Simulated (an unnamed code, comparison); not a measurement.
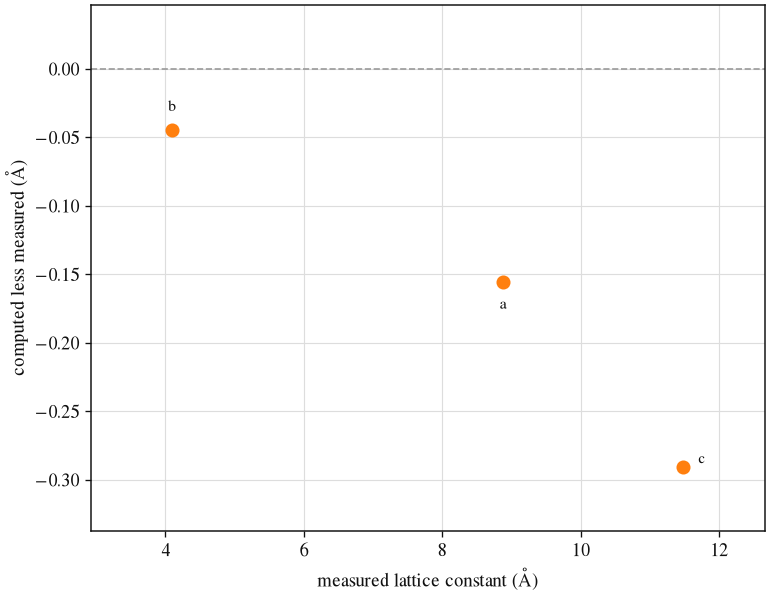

Comparison of calculated and measured values of the lattice constant for Bi₃Ni (orthorhombic), space group Pnma (No. 62). The deviations are plotted against the measured values.

The measurement: powder XRD, Rietveld; powder.

The mean deviation, computed less measured, is −0.16 Å and the mean absolute deviation 0.16 Å; every computed value is too low. The largest miss is that of c: 11.19 computed against 11.48 Å measured. The values, computed (measured): a 8.72 (8.88); b 4.06 (4.10); c 11.19 (11.48).

Method: density functional and related methods for the ideal system with static nuclei, beside a published experiment (unnamed code).

measurement temperature 300 K; method LDA; wave cutoff 420 eV; k mesh 4x10x4.

Note: about the measurement of a: minor Bi impurity in sample; abstract prints 8.879 Å; same axis in the same Pnma setting; measured at room temperature, computed with static nuclei; about the measurement of b: minor Bi impurity; uncertainty printed ambiguously as (1)(5); abstract prints 4.0998 Å; same axis in the same Pnma setting; measured at room temperature, computed with static nuclei; about the measurement of c: minor Bi impurity; abstract prints a conflicting c of 4.099 Å, apparently a typo; same axis in the same Pnma setting; measured at room temperature, computed with static nuclei.

Notes kept with the whole set of runs made for this paper; some concern runs or levels that aren't shown here:
- Cells, moduli and phonons were computed without spin-orbit coupling.
- The levels differ in their occupations: smearing of 0.1 eV for LDA; smearing of 0.15 eV for PBEsol.
- Plain PBE (with or without D3, U or spin-orbit coupling) is not among the levels shown.
- r2SCAN is not among the levels shown.

Wall-clock times with 16 atoms in the input, where recorded: PBEsol single point, 7.7 s; LDA single point, 8.4 s; LDA cell relaxation (2 runs), 99 s to 6.3 min each; PBEsol cell relaxation (2 runs), 5.9 to 8.1 min each; PBEsol elastic-constant run, 1.8 h. They ran on 8 threads of various Arm Neoverse and Intel Xeon processors. Launch command: `dft run input.yaml --threads 8 --pin off --max-ram 22528MiB --backend cpu --events-out ev --progress --plain --runs-dir out`. This isn't a like-for-like benchmark. The hosts were shared, and the unnamed code was a development build.
